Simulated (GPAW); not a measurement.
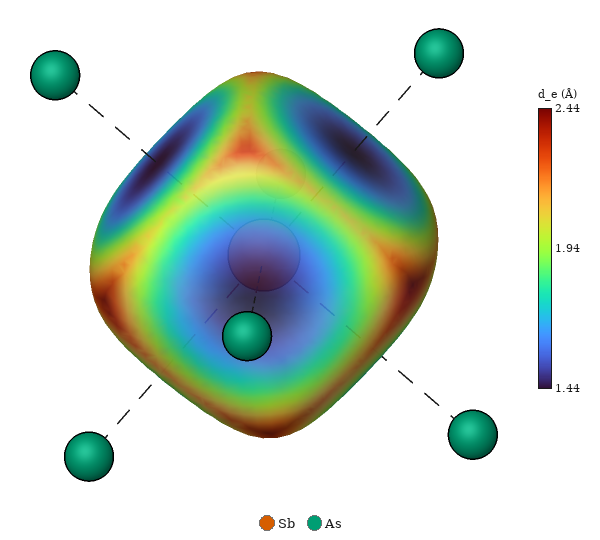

Hirshfeld surface computed for one Sb atom in SbAs (R-3m, No. 166), coloured by d_e. Dashed lines lead to the closest neighbours outside.

The surface is where the fragment's share of the procrystal density (the sum of the densities of spherically averaged neutral Hartree-Fock atoms) equals one half. d_i and d_e are the distances from the surface to the nearest nucleus inside and outside. From Rb on the atoms have core potentials, so only their outer electrons count.

Origin of the cell: an entry of the Crystallography Open Database, as set up for an electronic-structure calculation.

```cif
data_structure
_symmetry_space_group_name_H-M 'P 1'
_symmetry_Int_Tables_number 1
_cell_length_a 4.0255
_cell_length_b 4.0255
_cell_length_c 10.8370
_cell_angle_alpha 90.000
_cell_angle_beta 90.000
_cell_angle_gamma 120.000
_cell_volume 152.08
loop_
_atom_site_label
_atom_site_type_symbol
_atom_site_fract_x
_atom_site_fract_y
_atom_site_fract_z
_atom_site_occupancy
Sb1 Sb 0.33333 0.66667 0.16667 1
As1 As 0.00000 0.00000 0.00000 1
Sb2 Sb 0.00000 0.00000 0.50000 1
As2 As 0.66667 0.33333 0.33333 1
Sb3 Sb 0.66667 0.33333 0.83333 1
As3 As 0.33333 0.66667 0.66667 1
```

What is the shortest distance from the fragment to an atom outside it?

Sb–As, 2.94 Å.

How is the surface shared among contacts (nearest atom inside ··· nearest atom outside)?

Sb···As 100 %. The surface faces 6 neighbours with more than 2 % of its area each: 6 As.

Give the size and shape of the surface.

It encloses about 22.1 Å³, has an area of about 40 Å² and a globularity of 0.96 (1 for a sphere).

Cost: a run of the PBE single point behind this (2 atoms in its input) took 37 s on one thread of AMD EPYC 7R43 (Zen 3). The host was shared with other jobs, which can slow a run.
